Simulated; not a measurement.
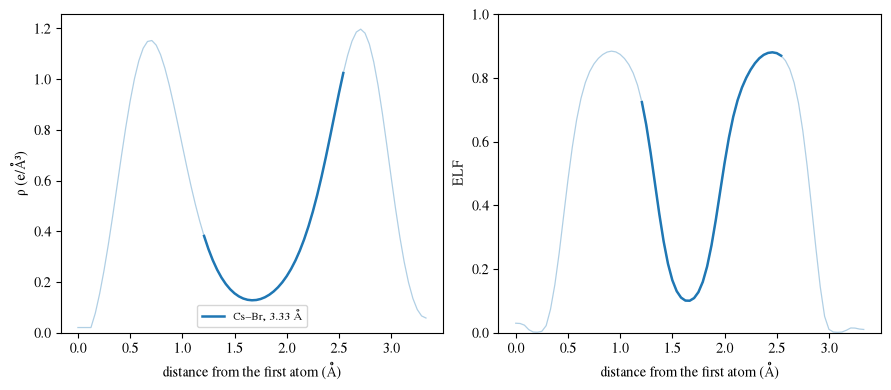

Figure. CsBr. Valence charge density (pseudo) and electron localisation function along straight lines between neighbouring atoms. Thin, pale parts lie inside the atomic spheres.

Space group Pm-3m; computed pressure about 10 GPa in this cell.

These are results of DFT, PBEsol, PAW with the program's default frozen-core files, scalar-relativistic; relaxation of cell and atoms, not measurements.

The density is the valence pseudo-density of a PAW calculation; it isn't the true density close to the nuclei.

Q: What can be read from the curves?

A: Cs–Br (3.33 Å): the density is about 0.13 e/Å³ at the midpoint; the ELF is about 0.10 at the midpoint (a largely ionic contact).

Timing: the PBEsol relaxation behind this (2 atoms in its input) took 5.3 s on one thread of Intel Xeon Platinum 8375C (Ice Lake), with a peak memory of 0.38 GiB. The host was shared with other jobs. The program was a development build.
